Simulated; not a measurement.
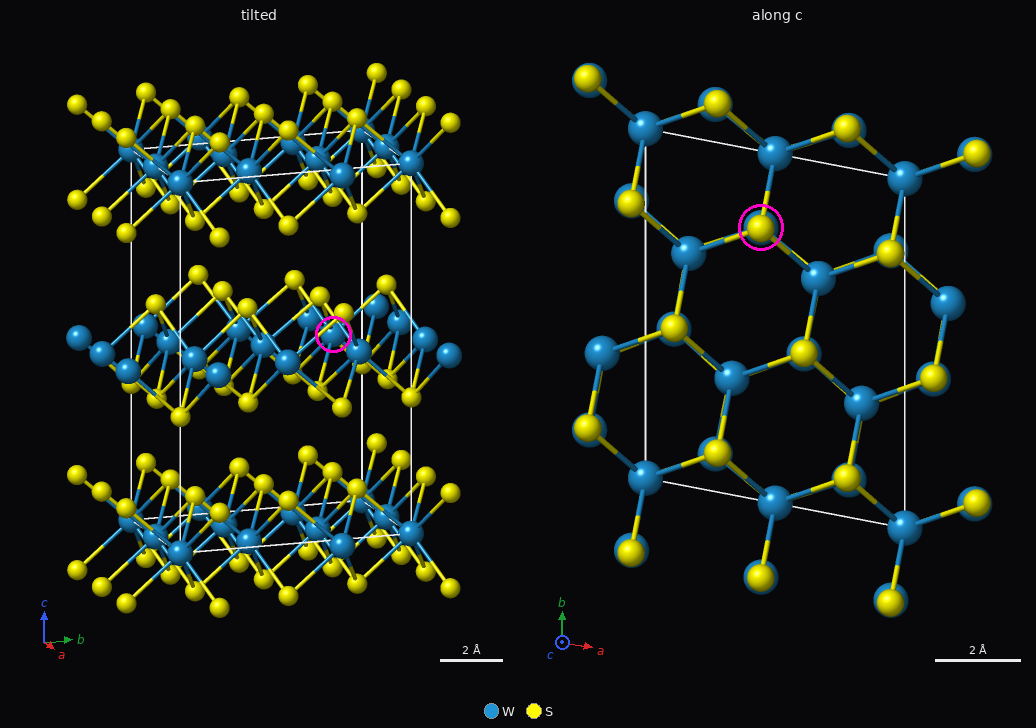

This ball-and-stick model is shown slightly off an axis and along the c axis. The edges of the simulation cell are marked. The bonded neighbours beyond the faces are included.

Contacts drawn as bonds: S–W up to 3.01 Å (cut-off distances).

The composition is W12S23.

To which atoms is each S bonded?

Three W in a trigonal pyramidal arrangement at about 2.4 Å.

Identify the circled atom and its coordination.

It is a tungsten atom, bonded to six S in a trigonal prismatic arrangement at about 2.4 Å.

In how many dimensions do the bonds extend?

The bonds build WS2 and W6S11 layers parallel to (001).

Its origin is a structure listed in the Materials Project, repeated into a supercell with a point defect put in. The atoms were relaxed in a fixed cell with DFT LDA, scalar-relativistic, plane waves, PAW.

Timing: the LDA relaxation behind this (35 atoms in its input) took 60 s (wall time) on 4 threads of Intel Xeon Platinum 8488C (Sapphire Rapids), with a peak memory of 2.3 GiB. The host was shared, so the time is rough. The program was a development build.
